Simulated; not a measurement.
System: RbScS₂, space group R-3m (No. 166), 4 atoms in the primitive cell, relaxed with r2SCAN; a = 3.851 Å, c = 22.752 Å (hexagonal axes). Starting point: PBE, built-in PAW set, no spin polarisation, no spin-orbit coupling, 4×4×4 k mesh, 420 eV cutoff, fixed occupations. Many-body step: G0W0 with empty bands 290, screening cutoff 120 eV and frequency treatment contour deformation.

In PBE the smallest gap over these k points is 1.75 eV, with direct gaps of 2.46 eV at Γ, 2.56 eV at Z and 2.74 eV at F.

> What does G0W0 give?

Over the k points that were corrected, the smallest gap goes from 1.75 eV in PBE (Γ to F) to 3.28 eV in G0W0 (Γ to F), a change of +1.53 eV (+87 %). Counted from the valence top, the lowest empty level moves by +1.87 eV at Γ, +1.88 eV at Z and +1.53 eV at F; over the 10 points that were corrected the shifts run from +1.53 to +1.88 eV: a spread of 0.35 eV on a mean of 1.71 eV, so one scissor shift describes this level only roughly. The top filled level also moves against the valence top, by −0.08 eV at L. The quasiparticle weight (renormalisation factor) lies between 0.71 and 0.75 for the top filled and first empty levels.

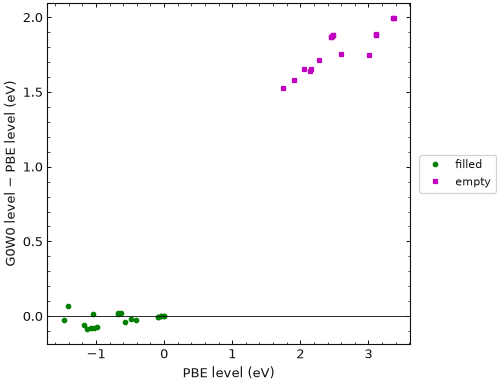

Change of each level from PBE to G0W0 against its PBE energy, both sets counted from their own valence top.

| k point | PBE direct gap (eV) | G0W0 direct gap (eV) |
| --- | --- | --- |
| Γ | 2.46 | 4.33 |
| Z | 2.56 | 4.44 |
| F | 2.74 | 4.33 |

The k mesh is coarse (spacing up to 0.48 Å⁻¹), so the values aren't converged. Bands, cutoffs and mesh are finite, so these values aren't at the basis limit.

Timing: the run behind this (4 atoms in its input) needed 7.7 min of wall time on 2 threads of Arm Neoverse N1. Launch command: `dft run input.yaml --threads 2 --pin off --max-ram 2211MiB --backend cpu --events-out ev --progress --plain --runs-dir out`. The host was shared with other jobs. The program was a development build.
